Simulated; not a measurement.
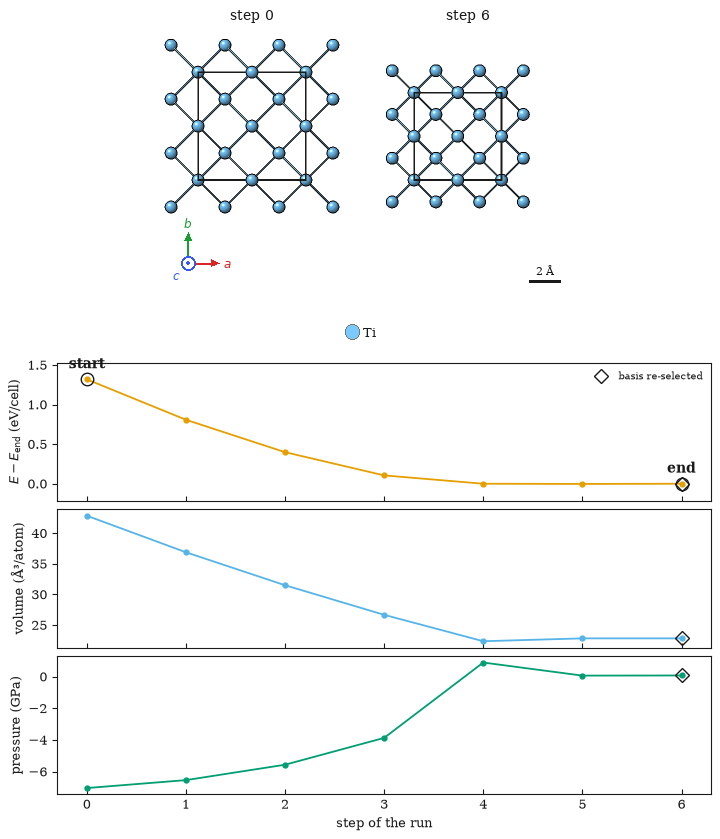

First and last geometry of a relaxation of solid Ti (a generated structure, set up in Fd-3m), with the history of the run. The picture is a ball-and-stick view of the conventional cell (4 times the calculation's cell), seen along the c axis. Lengths and directions refer to the drawn axes.

Case: Ge → Ti on all its sites, cell and atoms relaxed.

These are results of an electronic-structure code, DFT PBE, scalar-relativistic, plane waves, PAW, not measurements. Set-up: plane-wave cutoff 420 eV; k-point mesh 10 × 10 × 10; occupations gaussian; smearing width 0.1 eV; no spin polarisation; cell and atoms relaxed; force threshold 0.01 eV/Å; at most 60 steps.

What do the curves and the structures tell?

It converged. The atoms keep their places relative to the cell (all moves are under 0.005 Å). The volume changes by −46.7 %, with a = b = c 6.999 → 5.673 Å (−18.9 %). Near-neighbour distances that change, for instance: Ti–Ti 3.031 → 2.457 Å. The space group stays Fd-3m (No. 227). After 5 accepted moves (6 points after the start) the energy has fallen by 1.318 eV per cell of the calculation. All forces vanish by symmetry, so only the cell relaxes. The pressure goes from −7.04 to 0.07 GPa. At 1 point the geometry stayed and the basis and grid were re-selected for the new cell (energy shift of 2.6 meV per cell of the calculation at most each time).

The PBE cell relaxation behind this (2 atoms in its input) needed 27 s on one thread of Intel Xeon Platinum 8375C (Ice Lake), with a peak memory of 0.45 GiB. Command: `dft run input.yaml --threads 1 --pin off --max-ram 2560MiB --backend cpu --events-out ev --progress --plain --runs-dir out`. The host was shared, so the time is rough. The program was a development build.
